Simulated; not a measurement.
## Geometry relaxation, with input and output: W (part 2 of 2)

Continued. System: W (slab, 24 atoms in the cell). Method: DFT PBE, scalar-relativistic, plane waves, PAW; cutoff 420 eV, 3×14×1 k-mesh, Gaussian smearing of 0.1 eV. The structure derives from an entry of the Crystallography Open Database. The run did not end well. The input holds or restrains some coordinates. It belongs to a series of runs on one base structure; here: flat (1 1 0) slab.

Geometry of the input (Å; fractional positions):
```
16.5422  0.0000  0.0000
-1.8380  2.5994  0.0000
0.0000  0.0000  21.0045
W  0.0000  0.0000  0.0714
W  -0.0000  0.5000  0.1786
W  0.1667  1.0000  0.0714
W  0.1667  0.5000  0.1786
W  0.3333  1.0000  0.0714
W  0.3333  0.5000  0.1786
W  0.5000  1.0000  0.0714
W  0.5000  0.5000  0.1786
W  0.6667  1.0000  0.0714
W  0.6667  0.5000  0.1786
W  0.8333  0.0000  0.0714
W  0.8333  0.5000  0.1786
W  1.0000  1.0000  0.2858
W  -0.0000  0.5000  0.3929
W  0.1667  1.0000  0.2858
W  0.1667  0.5000  0.3929
W  0.3333  1.0000  0.2858
W  0.3333  0.5000  0.3929
W  0.5000  1.0000  0.2858
W  0.5000  0.5000  0.3929
W  0.6667  1.0000  0.2858
W  0.6667  0.5000  0.3929
W  0.8333  1.0000  0.2858
W  0.8333  0.5000  0.3929
```

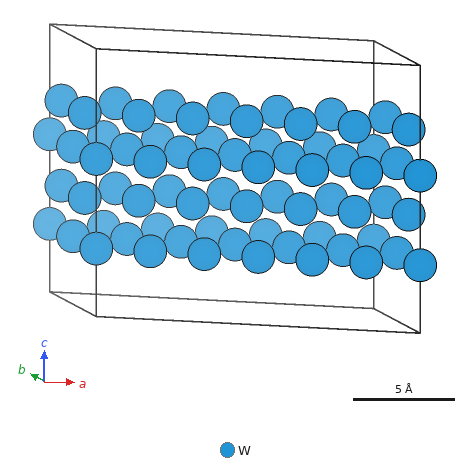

**Figure 1.** The geometry at step 2 of the log (spheres-only view of the 1 × 2 repeat of the cell, with the vacuum cut short, seen slightly off an axis).

### Output, continued
```
SCF iter   1: F=—  HF=-249218.333876 eV  |F-HF|=—  |Δ(HF+E_count)|=         —  Δρ=7.00e-3  dr2=1.57e0  ethr=4.80e-4  p=0.067 e·Å  D=1.34e-2 V/Å  ΔV_dip=-0.28 eV  dr2_dipole=1.84e-3  V_vac-E_F(+/−)=4.64/4.92 eV  ⟨swp⟩=1.7  Hψ=14615  notcnv=0  defer=269
efield: sawtooth ramp at fractional position 0.7122 (handed on by an earlier solve), width 0.0400; the density the first Hamiltonian is built on has a dipole p = 0.067 e·Å; the dipole correction subtracts the counter field D = 1.34e-2 V/Å, which shifts the + side's vacuum level by -0.28 eV against the − side's; the planar-averaged density in the ramp window peaks in size at 3.8e-6 e/Å³
preconditioner: auto → LDOS  [metal: Δε(μ)=0.020 eV  Ē_g=4.492 eV  σ=0.100 eV  W_gap=0.11  n_scr=184 (ndim 8)  ℏωp=14.8 eV  f_vac=0.493  D(μ)=15.52/eV (n_scr^D=68)  β→1.0]
SCF iter   2: F=—  HF=-249218.319355 eV  |F-HF|=—  |Δ(HF+E_count)|=   1.45e-2  Δρ=5.16e-3  dr2=1.22e0  ethr=4.67e-4  p=0.009 e·Å  D=1.79e-3 V/Å  ΔV_dip=-0.04 eV  dr2_dipole=7.58e-4  V_vac-E_F(+/−)=4.89/4.92 eV  ⟨swp⟩=3.0  Hψ=8202  notcnv=0  defer=269
SCF iter   3: F=—  HF=-249218.153436 eV  |F-HF|=—  |Δ(HF+E_count)|=   1.66e-1  Δρ=9.53e-4  dr2=2.29e-2  ethr=3.64e-4  p=0.036 e·Å  D=7.12e-3 V/Å  ΔV_dip=-0.15 eV  dr2_dipole=1.78e-3  V_vac-E_F(+/−)=4.77/4.92 eV  ⟨swp⟩=2.0  Hψ=6138  notcnv=0  defer=281
SCF iter   4: F=—  HF=-249218.149991 eV  |F-HF|=—  |Δ(HF+E_count)|=   3.44e-3  Δρ=2.50e-4  dr2=9.96e-4  ethr=6.81e-6  p=0.032 e·Å  D=6.33e-3 V/Å  ΔV_dip=-0.13 eV  dr2_dipole=1.88e-5  V_vac-E_F(+/−)=4.79/4.92 eV  ⟨swp⟩=3.1  Hψ=8411  notcnv=0  defer=456
SCF iter   5: F=—  HF=-249218.150135 eV  |F-HF|=—  |Δ(HF+E_count)|=   1.44e-4  Δρ=8.32e-5  dr2=1.54e-4  ethr=2.96e-7  p=0.031 e·Å  D=6.22e-3 V/Å  ΔV_dip=-0.13 eV  dr2_dipole=5.47e-6  V_vac-E_F(+/−)=4.79/4.92 eV  ⟨swp⟩=2.9  Hψ=7659  notcnv=0  defer=456
SCF iter   6: F=—  HF=-249218.150109 eV  |F-HF|=—  |Δ(HF+E_count)|=   2.57e-5  Δρ=2.82e-5  dr2=1.20e-5  ethr=4.57e-8  p=0.032 e·Å  D=6.34e-3 V/Å  ΔV_dip=-0.13 eV  dr2_dipole=2.19e-6  V_vac-E_F(+/−)=4.79/4.92 eV  ⟨swp⟩=2.7  Hψ=6807  notcnv=0  defer=456
SCF iter   7: F=—  HF=-249218.151261 eV  |F-HF|=—  |Δ(HF+E_count)|=   1.15e-3  Δρ=1.06e-5  dr2=1.71e-6  ethr=3.57e-9  p=0.032 e·Å  D=6.38e-3 V/Å  ΔV_dip=-0.13 eV  dr2_dipole=1.26e-7  V_vac-E_F(+/−)=4.78/4.92 eV  ⟨swp⟩=2.7  Hψ=6236  notcnv=0  defer=463
iter 8 did not close the SCF: its close was put off until two iterations running show no level that it waits for move by more than its bar (scf_convergence_deferred on its scf_iter line)
SCF iter   8: F=-249218.151263 eV  HF=-249218.151263 eV  |F-HF|=2.09e-8  |Δ(HF+E_count)|=   1.43e-6  Δρ=2.08e-6  dr2=8.80e-8  ethr=2.98e-11  p=0.032 e·Å  D=6.40e-3 V/Å  ΔV_dip=-0.13 eV  dr2_dipole=1.25e-8  V_vac-E_F(+/−)=4.78/4.92 eV  ⟨swp⟩=20.7  Hψ=45816  notcnv=0
iter 9 did not close the SCF: its close was put off until two iterations running show no level that it waits for move by more than its bar (scf_convergence_deferred on its scf_iter line)
SCF iter   9: F=-249218.151263 eV  HF=-249218.151263 eV  |F-HF|=4.37e-9  |Δ(HF+E_count)|=   3.51e-8  Δρ=6.96e-7  dr2=1.23e-8  ethr=2.62e-11  p=0.032 e·Å  D=6.41e-3 V/Å  ΔV_dip=-0.13 eV  dr2_dipole=4.19e-10  V_vac-E_F(+/−)=4.78/4.92 eV  ⟨swp⟩=9.7  Hψ=32462  notcnv=0
SCF iter  10: F=-249218.151263 eV  HF=-249218.151263 eV  |F-HF|=1.31e-9  |Δ(HF+E_count)|=   4.54e-9  Δρ=2.88e-7  dr2=1.86e-9  ethr=3.67e-12  p=0.032 e·Å  D=6.41e-3 V/Å  ΔV_dip=-0.13 eV  dr2_dipole=9.80e-13  V_vac-E_F(+/−)=4.78/4.92 eV  ⟨swp⟩=8.6  Hψ=29324  notcnv=0
SCF 3 converged in 10 iterations: F = -249218.151263 eV  dr2 = 1.86e-9
relax step   3: F+E_penalty+E_count = -249218.15126272 eV  Δ(F+E_penalty+E_count) = -1.395e-1 eV  max|allowed force component| = 2.945e-1 eV/Å  Δτ_max = 0.0956 Å  (10 SCF iters, accepted)
SCF iter   1: F=—  HF=-249218.177814 eV  |F-HF|=—  |Δ(HF+E_count)|=         —  Δρ=1.24e-3  dr2=4.86e-2  ethr=1.55e-4  p=0.032 e·Å  D=6.41e-3 V/Å  ΔV_dip=-0.13 eV  dr2_dipole=2.28e-4  V_vac-E_F(+/−)=4.78/4.92 eV  ⟨swp⟩=2.2  Hψ=7059  notcnv=0  defer=349
efield: sawtooth ramp at fractional position 0.7122 (handed on by an earlier solve), width 0.0400; the density the first Hamiltonian is built on has a dipole p = 0.032 e·Å; the dipole correction subtracts the counter field D = 6.41e-3 V/Å, which shifts the + side's vacuum level by -0.13 eV against the − side's; the planar-averaged density in the ramp window peaks in size at 3.2e-6 e/Å³
preconditioner: auto → LDOS  [metal: Δε(μ)=0.021 eV  Ē_g=4.489 eV  σ=0.100 eV  W_gap=0.12  n_scr=184 (ndim 8)  ℏωp=14.8 eV  f_vac=0.493  D(μ)=15.39/eV (n_scr^D=64)  β→1.0]
SCF iter   2: F=—  HF=-249218.177768 eV  |F-HF|=—  |Δ(HF+E_count)|=   4.56e-5  Δρ=9.65e-4  dr2=4.46e-2  ethr=1.45e-5  p=0.021 e·Å  D=4.16e-3 V/Å  ΔV_dip=-0.09 eV  dr2_dipole=6.02e-4  V_vac-E_F(+/−)=4.83/4.92 eV  ⟨swp⟩=3.1  Hψ=8166  notcnv=0  defer=363
SCF iter   3: F=—  HF=-249218.171600 eV  |F-HF|=—  |Δ(HF+E_count)|=   6.17e-3  Δρ=1.45e-4  dr2=4.03e-4  ethr=1.33e-5  p=0.025 e·Å  D=4.99e-3 V/Å  ΔV_dip=-0.10 eV  dr2_dipole=1.39e-4  V_vac-E_F(+/−)=4.81/4.92 eV  ⟨swp⟩=2.0  Hψ=5695  notcnv=0  defer=363
SCF iter   4: F=—  HF=-249218.172677 eV  |F-HF|=—  |Δ(HF+E_count)|=   1.08e-3  Δρ=5.20e-5  dr2=5.15e-5  ethr=1.20e-7  p=0.024 e·Å  D=4.85e-3 V/Å  ΔV_dip=-0.10 eV  dr2_dipole=2.29e-6  V_vac-E_F(+/−)=4.81/4.92 eV  ⟨swp⟩=3.0  Hψ=8320  notcnv=0  defer=363
SCF iter   5: F=—  HF=-249218.172685 eV  |F-HF|=—  |Δ(HF+E_count)|=   7.61e-6  Δρ=1.76e-5  dr2=7.11e-6  ethr=1.53e-8  p=0.024 e·Å  D=4.83e-3 V/Å  ΔV_dip=-0.10 eV  dr2_dipole=3.34e-7  V_vac-E_F(+/−)=4.81/4.92 eV  ⟨swp⟩=2.5  Hψ=6747  notcnv=0  defer=365
SCF iter   6: F=-249218.172686 eV  HF=-249218.172686 eV  |F-HF|=5.15e-8  |Δ(HF+E_count)|=   7.90e-7  Δρ=6.08e-6  dr2=6.45e-7  ethr=1.61e-9  p=0.024 e·Å  D=4.86e-3 V/Å  ΔV_dip=-0.10 eV  dr2_dipole=1.39e-7  V_vac-E_F(+/−)=4.81/4.92 eV  ⟨swp⟩=21.9  Hψ=45367  notcnv=0
SCF 4 converged in 6 iterations: F = -249218.172686 eV  dr2 = 6.45e-7
relax step   4: F+E_penalty+E_count = -249218.17268574 eV  Δ(F+E_penalty+E_count) = -2.142e-2 eV  max|allowed force component| = 2.045e-2 eV/Å  Δτ_max = 0.0170 Å  (6 SCF iters, dr2 threshold 5.42e-6 eV, accepted)
SCF iter   1: F=—  HF=-249218.172235 eV  |F-HF|=—  |Δ(HF+E_count)|=         —  Δρ=5.85e-4  dr2=1.48e-2  ethr=3.63e-5  p=0.024 e·Å  D=4.85e-3 V/Å  ΔV_dip=-0.10 eV  dr2_dipole=2.95e-3  V_vac-E_F(+/−)=4.81/4.92 eV  ⟨swp⟩=2.1  Hψ=6928  notcnv=0  defer=65
efield: sawtooth ramp at fractional position 0.7122 (handed on by an earlier solve), width 0.0400; the density the first Hamiltonian is built on has a dipole p = 0.024 e·Å; the dipole correction subtracts the counter field D = 4.85e-3 V/Å, which shifts the + side's vacuum level by -0.10 eV against the − side's; the planar-averaged density in the ramp window peaks in size at 3.0e-6 e/Å³
preconditioner: auto → LDOS  [metal: Δε(μ)=0.018 eV  Ē_g=4.485 eV  σ=0.100 eV  W_gap=0.10  n_scr=184 (ndim 8)  ℏωp=14.8 eV  f_vac=0.493  D(μ)=15.60/eV (n_scr^D=68)  β→1.0]
SCF iter   2: F=—  HF=-249218.171769 eV  |F-HF|=—  |Δ(HF+E_count)|=   4.66e-4  Δρ=2.36e-4  dr2=3.71e-3  ethr=4.42e-6  p=0.022 e·Å  D=4.39e-3 V/Å  ΔV_dip=-0.09 eV  dr2_dipole=2.06e-6  V_vac-E_F(+/−)=4.82/4.91 eV  ⟨swp⟩=2.0  Hψ=5973  notcnv=0  defer=60
SCF iter   3: F=—  HF=-249218.171533 eV  |F-HF|=—  |Δ(HF+E_count)|=   2.36e-4  Δρ=9.02e-5  dr2=4.34e-4  ethr=1.10e-6  p=0.023 e·Å  D=4.68e-3 V/Å  ΔV_dip=-0.10 eV  dr2_dipole=7.47e-6  V_vac-E_F(+/−)=4.82/4.92 eV  ⟨swp⟩=2.3  Hψ=5595  notcnv=0  defer=60
SCF iter   4: F=—  HF=-249218.171496 eV  |F-HF|=—  |Δ(HF+E_count)|=   3.65e-5  Δρ=1.57e-5  dr2=6.92e-6  ethr=1.29e-7  p=0.023 e·Å  D=4.62e-3 V/Å  ΔV_dip=-0.10 eV  dr2_dipole=9.96e-9  V_vac-E_F(+/−)=4.82/4.91 eV  ⟨swp⟩=3.0  Hψ=6766  notcnv=0  defer=60
SCF iter   5: F=—  HF=-249218.172661 eV  |F-HF|=—  |Δ(HF+E_count)|=   1.16e-3  Δρ=5.49e-6  dr2=4.67e-7  ethr=2.06e-9  p=0.023 e·Å  D=4.66e-3 V/Å  ΔV_dip=-0.10 eV  dr2_dipole=1.73e-9  V_vac-E_F(+/−)=4.82/4.91 eV  ⟨swp⟩=3.0  Hψ=8163  notcnv=0  defer=60
```

### Trajectory as extended XYZ (Å, eV, eV/Å), 4 frames, from step=1 to step=4
```
24
Lattice="16.5422 0.0000 0.0000 -1.8380 2.5994 0.0000 0.0000 0.0000 21.0045" Properties=species:S:1:pos:R:3:forces:R:3 step=1 energy=-249218.01179
W     0.0000    0.0000    1.5000    0.0000   0.0000   0.6653
W    -0.9190    1.2997    3.7511    0.0000   0.0000  -0.6512
W     0.9190    2.5994    1.5000    0.0000   0.0000   0.6653
W     1.8380    1.2997    3.7511    0.0000   0.0000  -0.6512
W     3.6761    2.5994    1.5000    0.0000   0.0000   0.6653
W     4.5951    1.2997    3.7511    0.0000   0.0000  -0.6512
W     6.4331    2.5994    1.5000    0.0000   0.0000   0.6653
W     7.3521    1.2997    3.7511    0.0000   0.0000  -0.6512
W     9.1901    2.5994    1.5000    0.0000   0.0000   0.6653
W    10.1091    1.2997    3.7511    0.0000   0.0000  -0.6512
W    13.7852    0.0000    1.5000    0.0000   0.0000   0.6653
W    12.8662    1.2997    3.7511    0.0000   0.0000  -0.6512
W    14.7042    2.5994    6.0022    0.0000   0.0000   0.6512
W    -0.9190    1.2997    8.2533    0.0000   0.0000  -0.6653
W     0.9190    2.5994    6.0022    0.0000   0.0000   0.6512
W     1.8380    1.2997    8.2533    0.0000   0.0000  -0.6653
W     3.6761    2.5994    6.0022    0.0000   0.0000   0.6512
W     4.5951    1.2997    8.2533    0.0000   0.0000  -0.6653
W     6.4331    2.5994    6.0022    0.0000   0.0000   0.6512
W     7.3521    1.2997    8.2533    0.0000   0.0000  -0.6653
W     9.1901    2.5994    6.0022    0.0000   0.0000   0.6512
W    10.1091    1.2997    8.2533    0.0000   0.0000  -0.6653
W    11.9472    2.5994    6.0022    0.0000   0.0000   0.6512
W    12.8662    1.2997    8.2533    0.0000   0.0000  -0.6653
24
Lattice="16.5422 0.0000 0.0000 -1.8380 2.5994 0.0000 0.0000 0.0000 21.0045" Properties=species:S:1:pos:R:3:forces:R:3 step=2 energy=-249217.43873 accepted=F
W     0.0000    0.0000    1.5000    0.0000   0.0000   0.5659
W    -0.9190    1.2997    3.7511    0.0000   0.0000  -0.4419
W     0.9190    2.5994    1.5000    0.0000   0.0000   0.5659
W     1.8380    1.2997    3.7511    0.0000   0.0000  -0.4419
W     3.6761    2.5994    1.5000    0.0000   0.0000   0.5659
W     4.5951    1.2997    3.7511    0.0000   0.0000  -0.4419
W     6.4331    2.5994    1.5000    0.0000   0.0000   0.5659
W     7.3521    1.2997    3.7511    0.0000   0.0000  -0.4419
W     9.1901    2.5994    1.5000    0.0000   0.0000   0.5659
W    10.1091    1.2997    3.7511    0.0000   0.0000  -0.4419
W    13.7852    0.0000    1.5000    0.0000   0.0000   0.5659
W    12.8662    1.2997    3.7511    0.0000   0.0000  -0.4419
W    14.7042    2.5994    6.0371    0.0000   0.0000  -1.7706
W    -0.9190    1.2997    8.0571    0.0000   0.0000   1.6471
W     0.9190    2.5994    6.0371    0.0000   0.0000  -1.7706
W     1.8380    1.2997    8.0571    0.0000   0.0000   1.6471
W     3.6761    2.5994    6.0371    0.0000   0.0000  -1.7706
W     4.5951    1.2997    8.0571    0.0000   0.0000   1.6471
W     6.4331    2.5994    6.0371    0.0000   0.0000  -1.7706
W     7.3521    1.2997    8.0571    0.0000   0.0000   1.6471
W     9.1901    2.5994    6.0371    0.0000   0.0000  -1.7706
W    10.1091    1.2997    8.0571    0.0000   0.0000   1.6471
W    11.9472    2.5994    6.0371    0.0000   0.0000  -1.7706
W    12.8662    1.2997    8.0571    0.0000   0.0000   1.6471
24
Lattice="16.5422 0.0000 0.0000 -1.8380 2.5994 0.0000 0.0000 0.0000 21.0045" Properties=species:S:1:pos:R:3:forces:R:3 step=3 energy=-249218.15126
W     0.0000    0.0000    1.5000    0.0000   0.0000   0.6170
W    -0.9190    1.2997    3.7511    0.0000   0.0000  -0.5824
W     0.9190    2.5994    1.5000    0.0000   0.0000   0.6170
W     1.8380    1.2997    3.7511    0.0000   0.0000  -0.5824
W     3.6761    2.5994    1.5000    0.0000   0.0000   0.6170
W     4.5951    1.2997    3.7511    0.0000   0.0000  -0.5824
W     6.4331    2.5994    1.5000    0.0000   0.0000   0.6170
W     7.3521    1.2997    3.7511    0.0000   0.0000  -0.5824
W     9.1901    2.5994    1.5000    0.0000   0.0000   0.6170
W    10.1091    1.2997    3.7511    0.0000   0.0000  -0.5824
W    13.7852    0.0000    1.5000    0.0000   0.0000   0.6170
W    12.8662    1.2997    3.7511    0.0000   0.0000  -0.5824
W    14.7042    2.5994    6.0120    0.0000   0.0000  -0.2945
W    -0.9190    1.2997    8.1578    0.0000   0.0000   0.2599
W     0.9190    2.5994    6.0120    0.0000   0.0000  -0.2945
W     1.8380    1.2997    8.1578    0.0000   0.0000   0.2599
W     3.6761    2.5994    6.0120    0.0000   0.0000  -0.2945
W     4.5951    1.2997    8.1578    0.0000   0.0000   0.2599
W     6.4331    2.5994    6.0120    0.0000   0.0000  -0.2945
W     7.3521    1.2997    8.1578    0.0000   0.0000   0.2599
W     9.1901    2.5994    6.0120    0.0000   0.0000  -0.2945
W    10.1091    1.2997    8.1578    0.0000   0.0000   0.2599
W    11.9472    2.5994    6.0120    0.0000   0.0000  -0.2945
W    12.8662    1.2997    8.1578    0.0000   0.0000   0.2599
24
Lattice="16.5422 0.0000 0.0000 -1.8380 2.5994 0.0000 0.0000 0.0000 21.0045" Properties=species:S:1:pos:R:3:forces:R:3 step=4 energy=-249218.17269
W     0.0000    0.0000    1.5000    0.0000   0.0000   0.6264
W    -0.9190    1.2997    3.7511    0.0000   0.0000  -0.6457
W     0.9190    2.5994    1.5000    0.0000   0.0000   0.6264
W     1.8380    1.2997    3.7511    0.0000   0.0000  -0.6457
W     3.6761    2.5994    1.5000    0.0000   0.0000   0.6264
W     4.5951    1.2997    3.7511    0.0000   0.0000  -0.6457
W     6.4331    2.5994    1.5000    0.0000   0.0000   0.6264
W     7.3521    1.2997    3.7511    0.0000   0.0000  -0.6457
W     9.1901    2.5994    1.5000    0.0000   0.0000   0.6264
W    10.1091    1.2997    3.7511    0.0000   0.0000  -0.6457
W    13.7852    0.0000    1.5000    0.0000   0.0000   0.6264
W    12.8662    1.2997    3.7511    0.0000   0.0000  -0.6457
W    14.7042    2.5994    6.0039    0.0000   0.0000  -0.0013
W    -0.9190    1.2997    8.1748    0.0000   0.0000   0.0205
W     0.9190    2.5994    6.0039    0.0000   0.0000  -0.0013
W     1.8380    1.2997    8.1748    0.0000   0.0000   0.0205
W     3.6761    2.5994    6.0039    0.0000   0.0000  -0.0013
W     4.5951    1.2997    8.1748    0.0000   0.0000   0.0205
W     6.4331    2.5994    6.0039    0.0000   0.0000  -0.0013
W     7.3521    1.2997    8.1748    0.0000   0.0000   0.0205
W     9.1901    2.5994    6.0039    0.0000   0.0000  -0.0013
W    10.1091    1.2997    8.1748    0.0000   0.0000   0.0205
W    11.9472    2.5994    6.0039    0.0000   0.0000  -0.0013
W    12.8662    1.2997    8.1748    0.0000   0.0000   0.0205
```

### Outcome

```tsv
quantity	value
outcome	stopped at the time limit
hardware	4 threads of Arm Neoverse V2, 24 GiB of memory available, shared host
wall time	15 min (CPU time 60 min)
peak memory	5 GiB
```

### Diagnosis

The run was cut off by its time limit, so the output is incomplete. Warnings of the run: the k-point mesh lowers the symmetry that the run can use.
